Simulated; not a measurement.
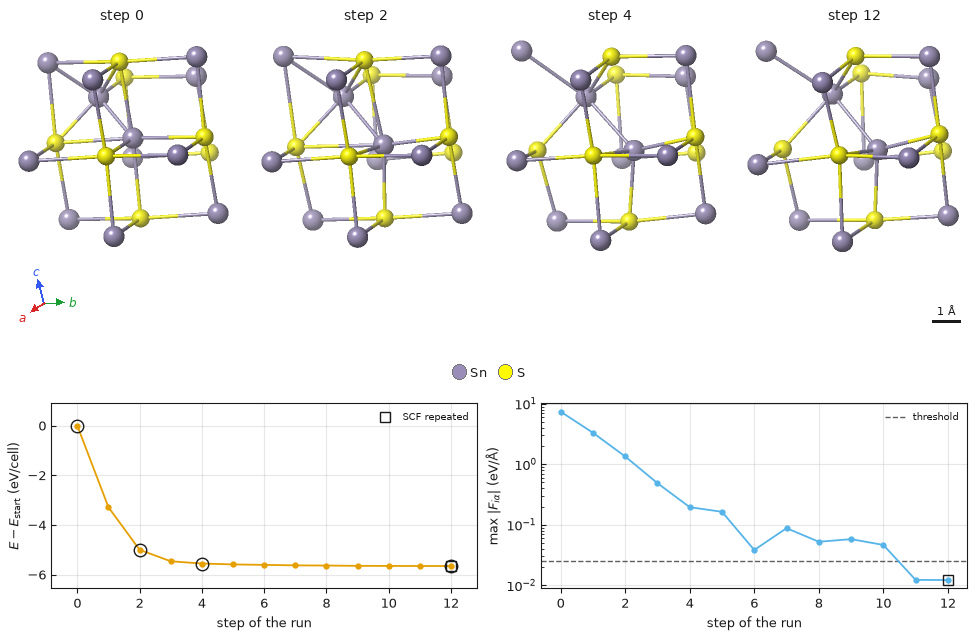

Frames of a relaxation of a defect cell of composition Sn₂₅S₂₄, marked on the history of the run. The picture is a ball-and-stick view of the atoms within 4.2 Å of the atom that moves most (axes of the cell of the calculation (origin shifted)), seen slightly off an axis.

Case: Sn interstitial, charge +0, atoms relaxed at the host's cell.

The calculation used DFT PBE, scalar-relativistic, plane waves, PAW. (plane-wave cutoff 420 eV; k-point mesh 2 × 2 × 2; occupations gaussian; smearing width 0.02 eV; no spin polarisation; atoms relaxed in a fixed cell; force threshold 0.025 eV/Å; at most 45 steps)

> What happens along the run?

The largest moves, 0.65 Å, are those of Sn atoms. Largest moves by element: Sn 0.65 Å, S 0.33 Å. The cell stays as it was. Some distances before and after: S–Sn 2.925 → 3.603 Å, S–Sn 2.925 → 3.560 Å, Sn–Sn 2.342 → 2.918 Å, S–Sn 2.227 → 2.643 Å. Bond angles that change, for instance: S–Sn–S 89.5° → 109.9°, S–Sn–Sn 118.0° → 98.9°, S–Sn–Sn 136.4° → 123.7°. Over 11 accepted moves (12 points after the start) the energy falls by 5.651 eV per cell of the calculation. The largest force component goes from 7.4 to 0.012 eV/Å. 1 step only repeated the SCF at the same geometry. The run took 10 min on 4 threads of Intel(R) Xeon(R) Platinum 8259CL CPU @ 2.50GHz (Skylake/Cascade Lake), with other jobs on the host, peak memory 7.2 GiB. From step 0 to 2: Sn atoms move most (0.39 Å), energy −4.997 eV per cell of the calculation. From step 2 to 4: Sn atoms move most (0.30 Å), energy −0.554 eV per cell of the calculation. From step 4 to 12: a Sn atom moves most (0.20 Å), energy −99.8 meV per cell of the calculation.

| step | E − E(0), meV/atom | largest force component, eV/Å | note |
| --- | --- | --- | --- |
| 0 | 0.00 | 7.3953 |  |
| 1 | -67.04 | 3.3188 |  |
| 2 | -101.99 | 1.3447 |  |
| 3 | -111.42 | 0.4873 |  |
| 4 | -113.29 | 0.1954 |  |
| 5 | -114.01 | 0.1641 |  |
| 6 | -114.39 | 0.0384 |  |
| 7 | -114.78 | 0.0879 |  |
| 8 | -114.95 | 0.0525 |  |
| 9 | -115.18 | 0.0579 |  |
| 10 | -115.25 | 0.0465 |  |
| 11 | -115.33 | 0.0123 |  |
| 12 | -115.33 | 0.0122 | same geometry, SCF repeated |
